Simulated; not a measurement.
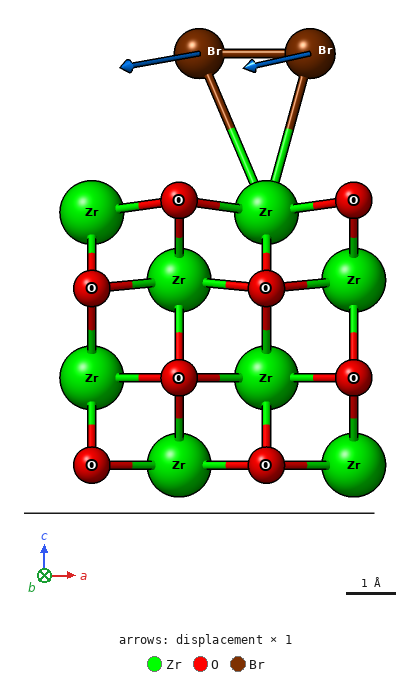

This is a constrained relaxation of a slab of composition Zr₄BrO₈ (cut from the Fm-3m phase). The starting structure is drawn; blue arrows show the displacements, at their true length.

The picture is a ball-and-stick view of the cell of the calculation, outlined in the plane, without the vacuum (origin shifted), seen along the b axis.

Case: 1 Br2 a cell, flat, over a bridge O-Zr site. The slab is the (1 1 0) face of ZrO2 with Br2 on it. 12 atoms are held fixed.

Theory: DFT PBE, scalar-relativistic, plane waves, PAW.

Input
```yaml
crystal:
  lattice:
    - [7.2348286548, 0.0, 0.0]
    - [0.0, 5.1157964025, 0.0]
    - [0.0, 0.0, 23.4261214911]
  atoms:
    - { symbol: Zr, position: [0.25, 0.5, 0.3414991254] }
    - { symbol: Zr, position: [0.75, 0.5, 0.3414991254] }
    - { symbol: O, position: [0.5, 0.75, 0.3414991254] }
    - { symbol: O, position: [0.0, 0.75, 0.3414991254] }
    - { symbol: O, position: [0.5, 0.25, 0.3414991254] }
    - { symbol: O, position: [0.0, 0.25, 0.3414991254] }
    - { symbol: Zr, position: [0.5, 0.0, 0.4187081147] }
    - { symbol: Zr, position: [0.0, 0.0, 0.4187081147] }
    - { symbol: O, position: [0.75, 0.25, 0.4187081147] }
    - { symbol: O, position: [0.25, 0.25, 0.4187081147] }
    - { symbol: O, position: [0.75, 0.75, 0.4187081147] }
    - { symbol: O, position: [0.25, 0.75, 0.4187081147] }
    - { symbol: Zr, position: [0.75, 0.5, 0.5050338079] }
    - { symbol: Zr, position: [0.25, 0.5, 0.5050338079] }
    - { symbol: O, position: [0.0, 0.7477692216, 0.4977165848] }
    - { symbol: O, position: [0.5, 0.7477692216, 0.4977165848] }
    - { symbol: O, position: [0.0, 0.2522307784, 0.4977165848] }
    - { symbol: O, position: [0.5, 0.2522307784, 0.4977165848] }
    - { symbol: Zr, position: [0.0, 0.0, 0.5649394814] }
    - { symbol: Zr, position: [0.5, 0.0, 0.5649394814] }
    - { symbol: O, position: [0.25, 0.2404829726, 0.5756716698] }
    - { symbol: O, position: [0.75, 0.2404829726, 0.5756716698] }
    - { symbol: O, position: [0.25, 0.7595170274, 0.5756716698] }
    - { symbol: O, position: [0.75, 0.7595170274, 0.5756716698] }
    - { symbol: Br, position: [0.625, 0.1202414863, 0.7054413375] }
    - { symbol: Br, position: [0.3077282544, 0.2461385423, 0.7054413375] }
basis:
  ecutwfc: 420
kpoints:
  mp_grid: { grid: [2, 3, 1] }
hamiltonian:
  xc: pbe
scf:
  occupations: { method: gaussian, width: 0.05 }
output:
  forces: true
  eigenvalues: true
relax:
  adjacent_minimum: "off"
  f_tol: 0.04
  max_steps: 100
  constraints: [{ sites: [0, 1, 2, 3, 4, 5, 6, 7, 8, 9, 10, 11] }]
efield:
  axis: 3
  dipole_correction: true
  ramp_width: 0.04
```

Launched with:
```bash
dft run input.yaml --threads 4 --pin off --max-ram 10240MiB --backend cpu --events-out ev --progress --plain --runs-dir out
```

> Which element moves most?

Bromine: up to 2.10 Å, against 0.06 Å for oxygen.

> What happened in the run?

After 16 accepted moves (17 points after the start) the energy has fallen by 0.643 eV per cell of the calculation. Largest force component left free by the constraints: 0.83 eV/Å at the start, 0.019 eV/Å at the end. The line search rejected the trial step at point 16 of the run, counted from 0. The atom that moves furthest is Br26 (2.10 Å at 82° to the normal (−c side)). By element the largest moves are Br 2.10 Å, O 0.06 Å, Zr 0.05 Å. The lattice vectors keep their values. Some distances before and after: Zr19–Br26 4.168 → 3.001 Å, Zr20–Br25 3.468 → 2.979 Å, Zr20–Br26 3.789 → 4.243 Å, Br25–Br26 2.384 → 2.554 Å. New near contacts form, among them: Zr19–Br26 (4.17 → 3.00 Å). Bond angles that change, for instance: Zr20–Br25–Br26 78.3° → 99.9°, O21–Zr19–O24 166.9° → 170.7°, Zr14–O21–Zr19 105.1° → 108.0°. Cost: 6.2 min on 4 threads of Intel(R) Xeon(R) Platinum 8259CL CPU @ 2.50GHz (Skylake/Cascade Lake), with other jobs on the host, peak memory 2 GiB.

Limits of the set-up: the k-point mesh may be coarse for a cell with partly filled bands; the periodic images lie only 5.1 Å apart, so the values are limited by the cell's size.
